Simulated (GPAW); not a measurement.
VO₂

```cif
data_structure
_symmetry_space_group_name_H-M 'P 1'
_symmetry_Int_Tables_number 1
_cell_length_a 4.5072
_cell_length_b 4.5072
_cell_length_c 3.0444
_cell_angle_alpha 90.000
_cell_angle_beta 90.000
_cell_angle_gamma 90.000
_cell_volume 61.85
loop_
_atom_site_label
_atom_site_type_symbol
_atom_site_fract_x
_atom_site_fract_y
_atom_site_fract_z
_atom_site_occupancy
V1 V 0.50000 0.50000 0.50000 1
V2 V 0.00000 0.00000 0.00000 1
O1 O 0.20036 0.79964 0.50000 1
O2 O 0.79964 0.20036 0.50000 1
O3 O 0.70036 0.70036 0.00000 1
O4 O 0.29964 0.29964 0.00000 1
```

Space group P4₂/mnm; a structure from a database of computed crystals, not necessarily the ambient phase; not relaxed (largest force 0.3 eV/Å); spin-polarised.

All numbers below come from GPAW Kohn-Sham DFT of a periodic cell, LDA, GPAW PAW data sets (gpaw-data 1.2.1) (GPAW 26.7.0).

The density is the valence pseudo-density of a PAW calculation; it isn't the true density close to the nuclei.

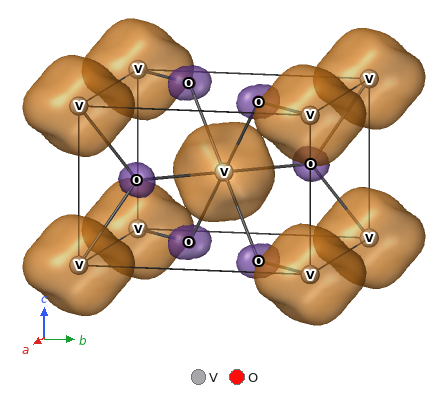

Figure 1. Isosurfaces of the spin density (up minus down) at +0.06 (orange) and −0.06 e/Å³ (purple), seen slightly off an axis. Sticks mark near contacts.

**Which atoms carry the moments, and with what signs?**

The spin density sits on V: +1.0 μB (×2) in one cell of 6 atoms: parallel moments (a ferromagnetic arrangement) in this solution. The cell of the calculation (6 atoms) carries 2.0 μB of net spin moment.

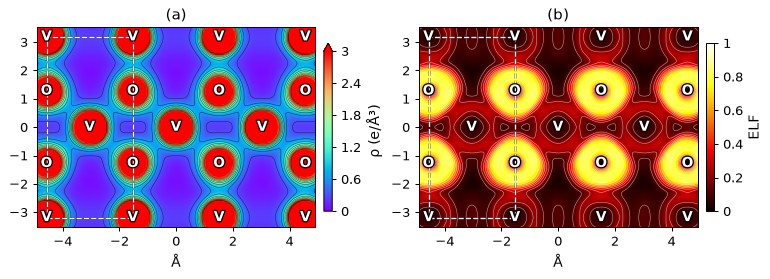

Figure 2. (a) valence pseudo-density; (b) ELF on the (110) plane of the conventional cell.

**What do the fields say about this system?**

Atoms in the plane: V and O. V–O (1.91 Å): ρ at the midpoint is about 0.77 e/Å³; the ELF peaks at about 0.85 in the valence shell of O, 0.6 Å from its nucleus, and is about 0.35 at the midpoint. V–O (1.99 Å): ρ at the midpoint is about 0.65 e/Å³; the ELF peaks at about 0.85 in the valence shell of O, 0.6 Å from its nucleus, and is about 0.30 at the midpoint. Between the atoms the lowest density in this plane is 0.05 e/Å³.

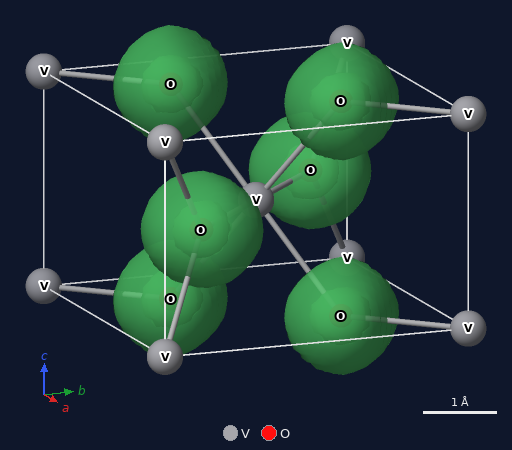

Figure 3. Isosurface of the ELF at 0.75 (green), seen slightly off an axis. Only the valence region is drawn (cores and ρ < 0.01 e/Å³ removed). Sticks mark near contacts.

**Identify the bonds, lone pairs and shells in this picture.**

The ELF exceeds this value in four regions wrapped around O (the valence shell of each), counted in one cell of 6 atoms. Any copies at cell faces, edges or corners count once.

The GPAW run behind this (6 atoms in its input) needed 18 min of wall time on one thread of Arm Neoverse V2. The host was shared with other jobs, which can slow a run.
